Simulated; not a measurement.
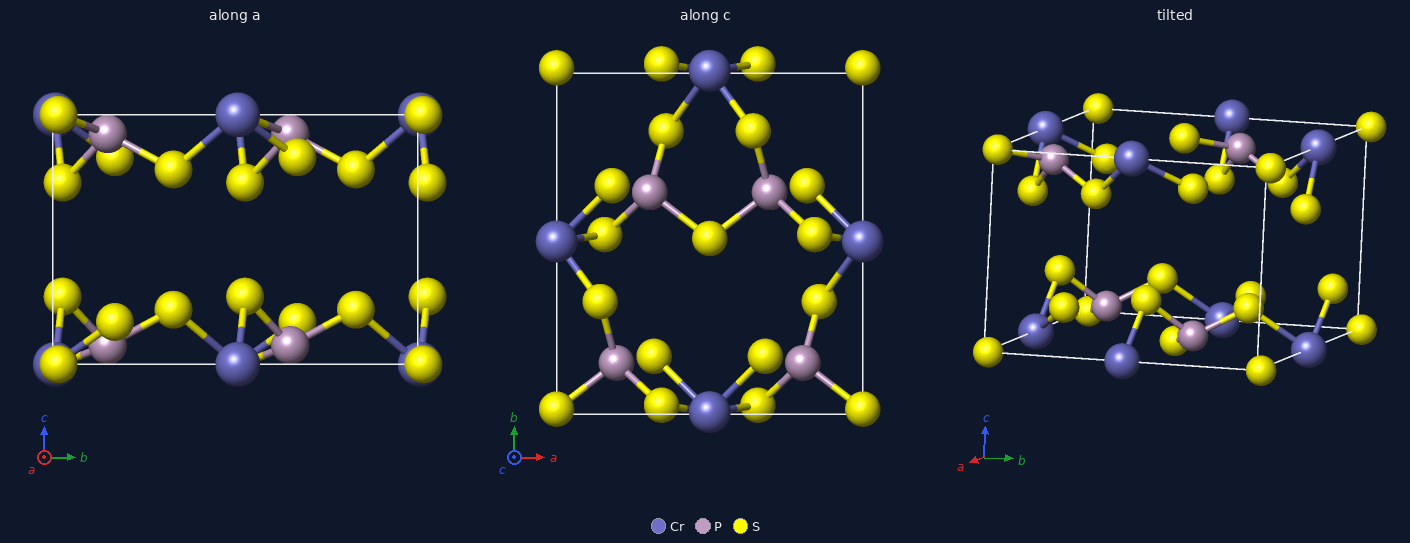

This ball-and-stick model is shown along the a axis, along the c axis and slightly off an axis. The conventional unit cell is drawn as a box.

Unit-cell dimensions: a = 8.576 Å, b = 9.483 Å, c = 6.535 Å, α = 90.00°, β = 97.23°, γ = 90.00°.

Q: What ratio of elements does the structure have?

A: CrP₂S₇. The cell holds 2 Cr, 4 P, 14 S, counting shared atoms by their share.

Q: What is the Hermann-Mauguin symbol of the space group?

A: C2 (No. 5).

Q: In how many dimensions do the bonds extend?

A: The contacts within bonding distance build CrP2S7 layers parallel to (001).

Its origin is a structure based on an entry of the Materials Project. Earlier steps of the study may have refined or changed the cell and positions. The program was used for an electronic-structure calculation on it.

The PBE+D3(BJ) single point behind this (10 atoms in its input) took 23 s of wall time on 4 threads of Arm Neoverse V1, with a peak memory of 0.84 GiB. The host was shared with other jobs. The program was a development build.
